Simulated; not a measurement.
**MnAs: density, localisation and related maps**

Input

```
crystal:
  lattice:
    - [3.7172, 0.0, 0.0]
    - [-1.8586, 3.2191896309, 0.0]
    - [0.0, 0.0, 5.7044]
  atoms:
    - { symbol: Mn, position: [0.0, 0.0, 0.0], spin: 3.5 }
    - { symbol: Mn, position: [0.0, 0.0, 0.5], spin: 3.5 }
    - { symbol: As, position: [0.3333333333, 0.6666666667, 0.25] }
    - { symbol: As, position: [0.6666666667, 0.3333333333, 0.75] }
magnetization:
  spin_polarized: true
scf:
  occupations: { method: gaussian, width: 0.05 }
output:
  forces: true
  stress: true
  populations: true
  write_density: true
  write_potential: true
  elf: true
  volumetric_format: npy
hamiltonian:
  xc: r2scan
kpoints:
  mp_grid: { grid: [14, 14, 8] }
```

Run with:

```sh
dft run input.yaml --threads 4 --pin off --max-ram 8192MiB --backend cpu --events-out ev --progress --plain --runs-dir out
```

Below, planes, directions and counts refer to the conventional cell (a = 3.72 Å, b = 3.72 Å, c = 5.70 Å, α = 90.00°, β = 90.00°, γ = 120.00°).

Space group P6₃/mmc; spin-polarised.

Level of theory: DFT r2SCAN, scalar-relativistic, plane waves, PAW.

Core electrons are frozen (PAW), and the valence fields are smoothed inside the atomic spheres.

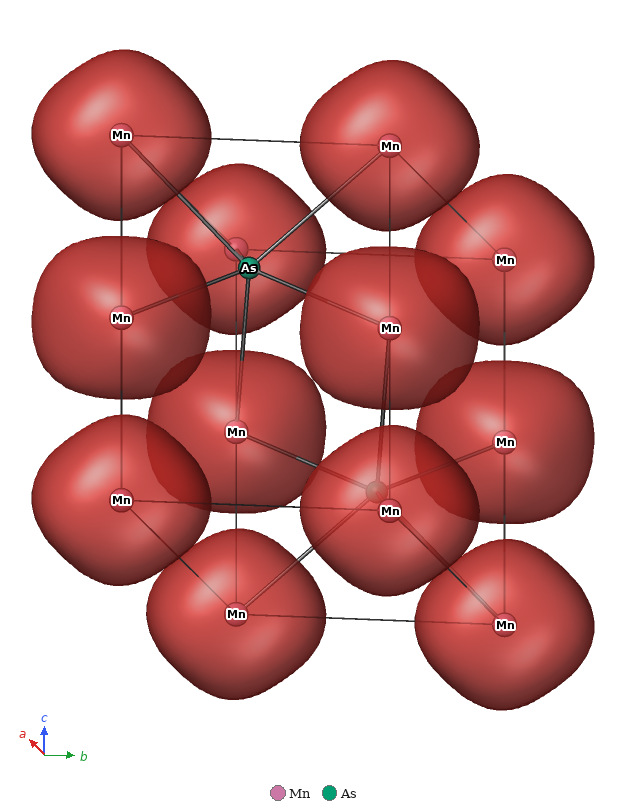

Figure 1. Isosurface of the spin density (up minus down) at +0.05 e/Å³ (red), seen at an oblique angle. Sticks mark near contacts.

**Which atoms carry the moments, and with what signs?**

The largest spin moments sit on Mn: +3.7 μB (×2) in one cell of 4 atoms, with smaller moments on As (up to −0.17 μB): parallel moments (a ferromagnetic arrangement) in this solution. The cell of the calculation (4 atoms) carries 7.2 μB of net spin moment.

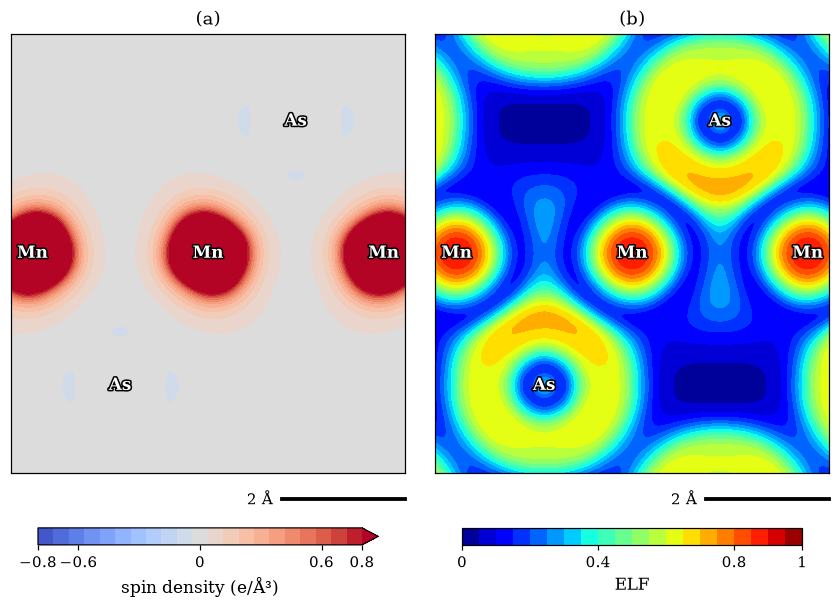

Figure 2. (a) spin density (up minus down); (b) electron localisation function on the (110) plane of the conventional cell.

**Describe what can be read from this map.**

The plane passes through Mn and As nuclei. Mn–As (2.58 Å): the ELF is about 0.55 at the midpoint. The features right at Mn lie inside the PAW spheres, where the map follows smoothed inner orbitals and isn't to be read closely.

**Metal or insulator at this level of theory?**

It is metallic or semimetallic at this level of theory: no gap opens.

The r2SCAN single point behind this (4 atoms in its input) took 48 s of wall time on 4 threads of Arm Neoverse V2, with a peak memory of 1.1 GiB. The host was shared, and the program was a development build.
